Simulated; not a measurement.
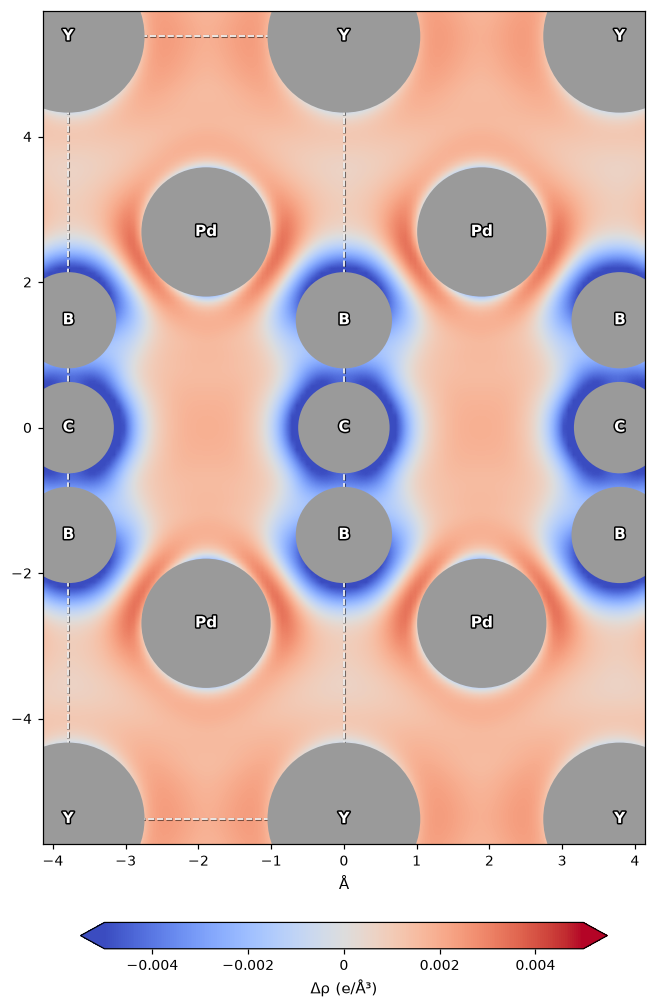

YB2Pd2C: difference of two self-consistent densities at the same geometry, ρ(PBEsol) − ρ(PBE), on the (100) plane of the conventional cell. Grey discs cover the cores, where the PAW densities can't be compared. Cores are masked to 1.0 Å (Y), 0.7 Å (B), 0.9 Å (Pd) and 0.6 Å (C).

Space group I4/mmm. The cell comes from a database of computed structures, not from a measurement.

Both runs: unnamed code, scalar-relativistic, plane waves and PAW, same cutoff, k-points and PAW files (made with PBE).

How does the change of level move the electrons?

Answer. Against PBE, and outside the masked cores, the largest gain, 0.004 e/Å³, lies 1.3 Å from a palladium nucleus and 1.8 Å from a boron one, and the largest loss lies at the edge of the masked core of C.
Bader charges are Y +1.82, B +0.74, Pd −0.41 and C −2.47 e with PBE and Y +1.81, B +0.77, Pd −0.44 and C −2.46 e with PBEsol.
At this volume the pressure is −1 GPa with PBE and −6 GPa with PBEsol.

Run times: of two timed runs behind this (inputs of 6 atoms), the shorter took 57 s of wall time and the longer 59 s, on 2 threads of Arm Neoverse N1. The hosts were shared with other jobs. The program was a development build.
